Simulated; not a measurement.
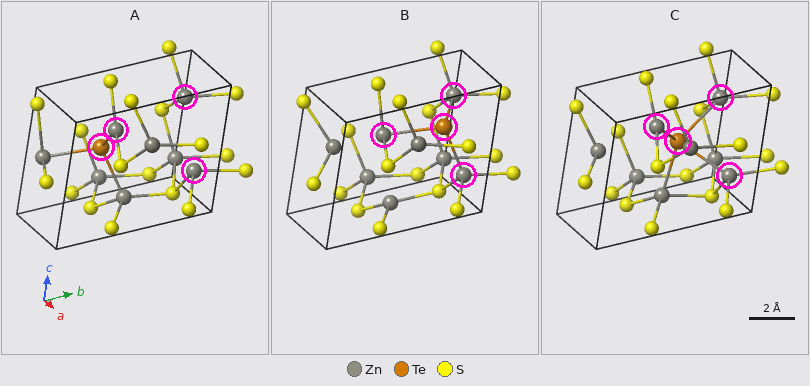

3 geometries from a converged minimum-energy path of a defect cell of composition Zn8TeS6 (15 atoms in the cell), shuffled. The picture is a ball-and-stick view of the reduced simulation cell (origin moved), seen slightly off an axis. The atoms that move most are ringed. Lengths and directions refer to the drawn axes. Bonds to atoms that aren't drawn are left out.

These are results of DFT PBE, scalar-relativistic, plane waves, PAW, not measurements. Run with plane-wave cutoff 420 eV; k-point mesh 2 × 2 × 2; Gaussian smearing 0.02 eV; 5 movable images; climbing image.

Which frame is the top of the path?

C. In order along the path, whose images run from 0 to 6: B (image 0, 0.00 eV), C (image 3, +1.40 eV), A (image 5, +0.57 eV). The Te atom travels furthest, 3.85 Å from end to end, along −b, on a path that bends up to 0.75 Å away from the straight line. At the highest image its nearest neighbour (Zn) is 2.52 Å away, against 2.54 Å at the start, and the surrounding atoms stand up to 0.91 Å off the mean of their end positions.

Limits of the set-up: the k-point mesh may be coarse for a cell with partly filled bands; the periodic images lie only 7.7 Å apart, so the values are limited by the cell's size.

The run took 8.7 min on 4 threads of Intel(R) Xeon(R) Platinum 8488C (Sapphire Rapids) (shared host), peak memory 2.1 GiB.
